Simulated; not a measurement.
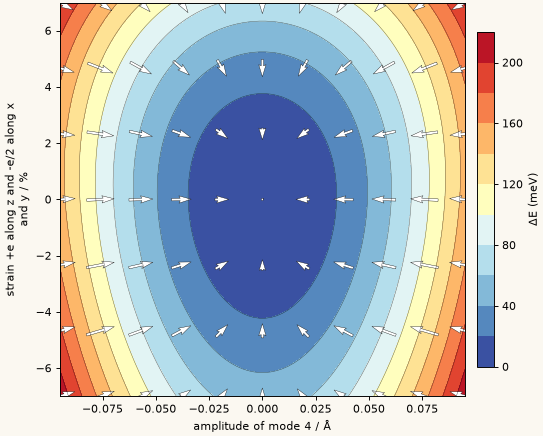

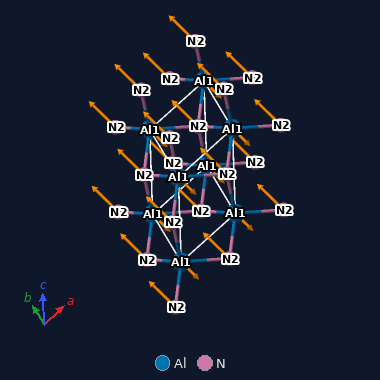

Energy landscape of AlN (F-43m, No. 216; 2 atoms in the cell). The energy is mapped over a normal mode and a strain (zone-centre modes of the 2-atom cell of this scan). First axis: amplitude of mode 4 (649 cm⁻¹), largest displacement in the unstrained cell. Second axis: strain +e along z and -e/2 along x and y. Nothing is relaxed (the pattern is fixed in fractional coordinates). Grid: 11 × 7 points; 42 points were computed and 35 follow by symmetry. Points are written as (first, second). All energies are given in meV per cell relative to the lowest grid point. These are results of DFT PBEsol, scalar-relativistic, plane waves, PAW, not measurements. Settings: cutoff 520 eV, k-mesh 10×10×10, gaussian smearing 0.05 eV, no spin polarisation.

The picture shows filled contours, arrows along the force (downhill), their lengths compressed. Between grid points the surface is interpolated. The second picture is the structure at the lowest point

> What does the map say about the system?

The lowest grid point is at (0.000 Å, 0.00 %). No other kind of well shows on this grid. The highest grid point, (−0.095 Å, −7.00 %), lies 213 meV above the lowest. The gap on the k-mesh is 3.2 eV at the lowest point and runs from 2.5 to 3.2 eV over the map.

The input of one point:

```yaml
crystal:
  lattice:
    - [0.0, 2.1886566781, 2.1886566781]
    - [2.1886566781, 0.0, 2.1886566781]
    - [2.1886566781, 2.1886566781, 0.0]
  atoms:
    - { symbol: Al, position: [0.0, 0.0, 0.0] }
    - { symbol: "N", position: [0.75, 0.75, 0.75] }
basis:
  ecutwfc: 520.0
kpoints:
  mp_grid: { grid: [10, 10, 10] }
hamiltonian:
  xc: pbesol
  pseudopotentials: { kind: paw, paw: { folder: soft_1 } }
scf:
  occupations: { method: gaussian, width: 0.05 }
output:
  forces: true
  stress: true
  eigenvalues: true
```

Each point was launched as `dft run input.yaml --threads 1 --pin off --max-ram 2048MiB --backend cpu --events-out ev --progress --plain --runs-dir out`. The whole map (42 points run) took 120 s on 1 thread of Intel(R) Xeon(R) 6975P-C (Granite Rapids) (shared host).
